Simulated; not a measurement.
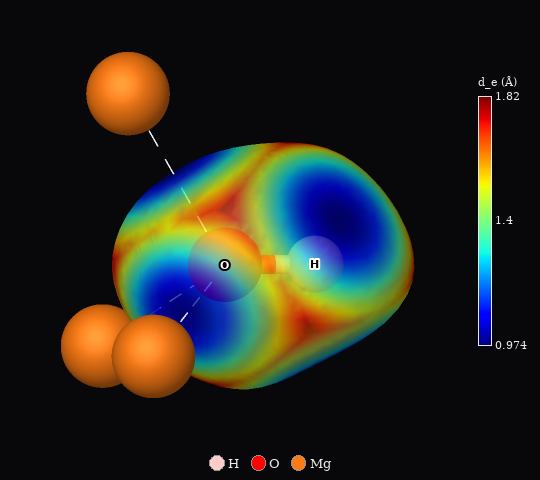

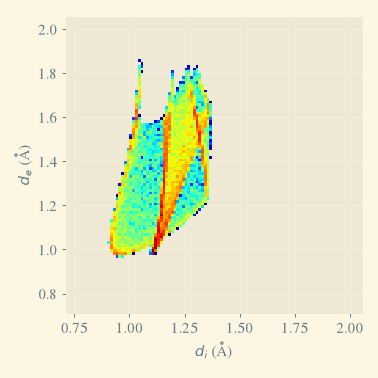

Hirshfeld surface computed for one HO unit (covalently bonded non-metal atoms) in MgH2O2 (P-3m1), coloured by d_e. Dashed lines lead to the closest neighbours outside. The second picture is its fingerprint plot, coloured by area on a logarithmic scale (blue little, red much).

The surface is where the fragment's share of the procrystal density (the sum of the densities of spherically averaged neutral Hartree-Fock atoms) equals one half. d_i and d_e are the distances from the surface to the nearest nucleus inside and outside. X–H bonds are as in the structure, not normalised.

The cell is taken from the geometry relaxed with the program, DFT, r2SCAN+rVV10, plane waves, PAW.

```
CELL_PARAMETERS angstrom
3.13371 0.00000 0.00000
-1.56685 2.71387 0.00000
0.00000 0.00000 4.61251
ATOMIC_POSITIONS crystal
Mg 0.00000 0.00000 0.00000
H 0.33333 0.66667 0.56674
H 0.66667 0.33333 0.43326
O 0.33333 0.66667 0.77512
O 0.66667 0.33333 0.22488
```

What is the shortest distance from the fragment to an atom outside it?

H–H, 1.91 Å.

How is the surface shared among contacts (nearest atom inside ··· nearest atom outside)?

O···Mg 45 %, H···H 45 %, O···H 8.5 %, H···Mg 1.0 %. The surface faces 6 neighbours with more than 2 % of its area each: 3 H + 3 Mg.

Give the size and shape of the surface.

It encloses about 10.4 Å³, has an area of about 23 Å² and a globularity of 0.98 (1 for a sphere).

Where does the fingerprint reach closest to the origin?

The smallest d_i + d_e is about 1.9 Å, which belongs to the shortest contact, H···H at 1.91 Å; d_e runs from 0.97 to 1.82 Å.
